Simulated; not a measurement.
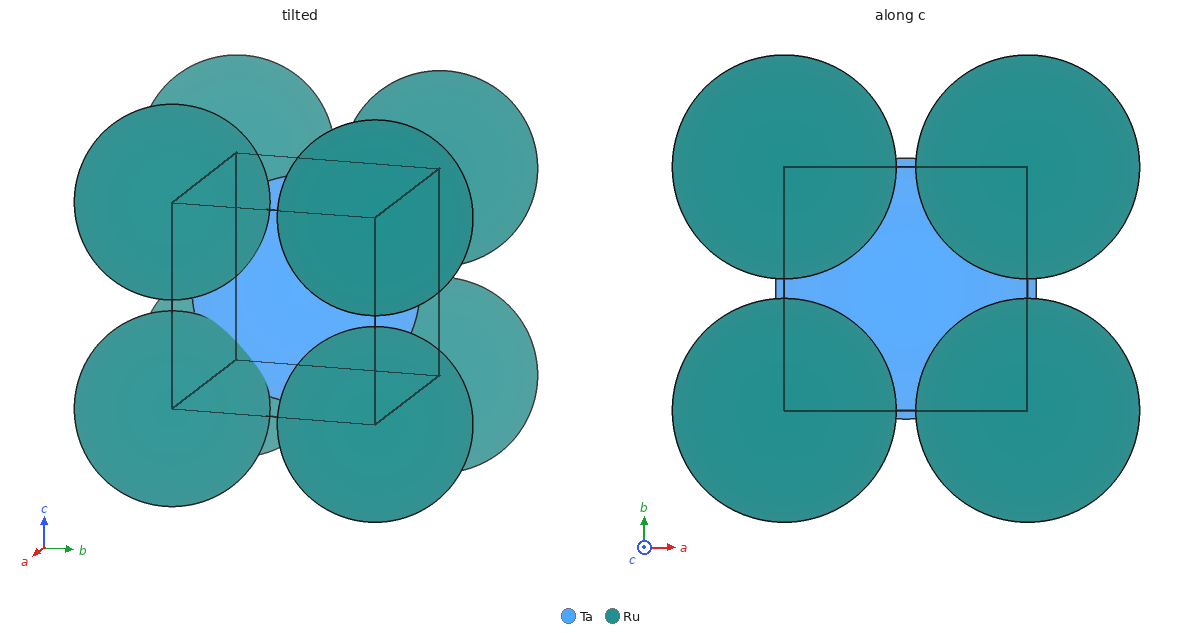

The image is a space-filling drawing of a crystal, viewed slightly off an axis and along the c axis. Lines trace the edges of the conventional unit cell. Cell: a = 3.15 Å, b = 3.15 Å, c = 3.15 Å, α = 90.00°, β = 90.00°, γ = 90.00°.

Origin of the cell: a structure as deposited in the Crystallography Open Database. Earlier steps of the study may have refined or changed the cell and positions. It went into a calculation with the program.

> State composition, symmetry and coordination.

Formula: TaRu. Space group Pm-3m (No. 221), lattice primitive cubic. The structure is of the kind named caesium chloride (CsCl, B2) type. One cell contains 1 Ta, 1 Ru, 2 atoms in all. Each Ta has eight Ru in a cubic arrangement at about 2.7 Å. The Ru atoms are each bonded to eight Ta in a cubic arrangement at about 2.7 Å. Not all metal-metal contacts are counted.

Setup: DFT r2SCAN, scalar-relativistic, plane waves, PAW; E_cut = 500 eV, Brillouin-zone sampling on a 14×14×14 mesh, Gaussian smearing of 0.1 eV, no spin polarisation.

> How large a gap does the method give, if there is one?

A metal: bands cross the Fermi level.

> How charged are the atoms, by the Bader scheme?

Ta +1.19 e; Ru -1.19 e.

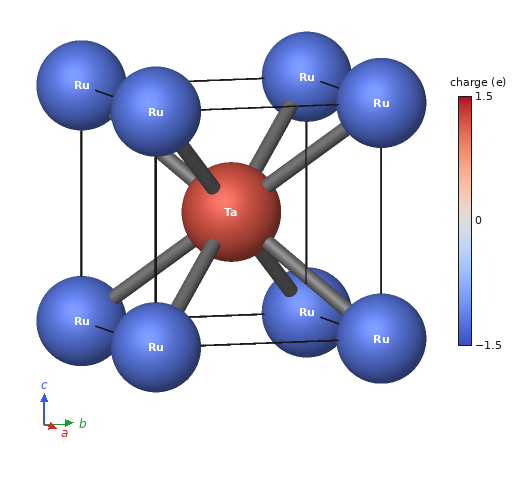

The atoms coloured by those charges. The run's cell of 2 atoms is drawn.

> Is this the optimised geometry for these settings?

Yes. All forces vanish to within 0.01 eV/Å. The pressure is 0.0 GPa, close to zero.

Time and hardware: a run of the r2SCAN single point behind this (2 atoms in its input) took 38 s of wall time on one thread of Arm Neoverse V2. Command: `dft run input.yaml --threads 1 --pin off --max-ram 2560MiB --backend cpu --events-out ev --progress --plain --runs-dir out`. The host was shared, so the time is rough. The program was a development build.
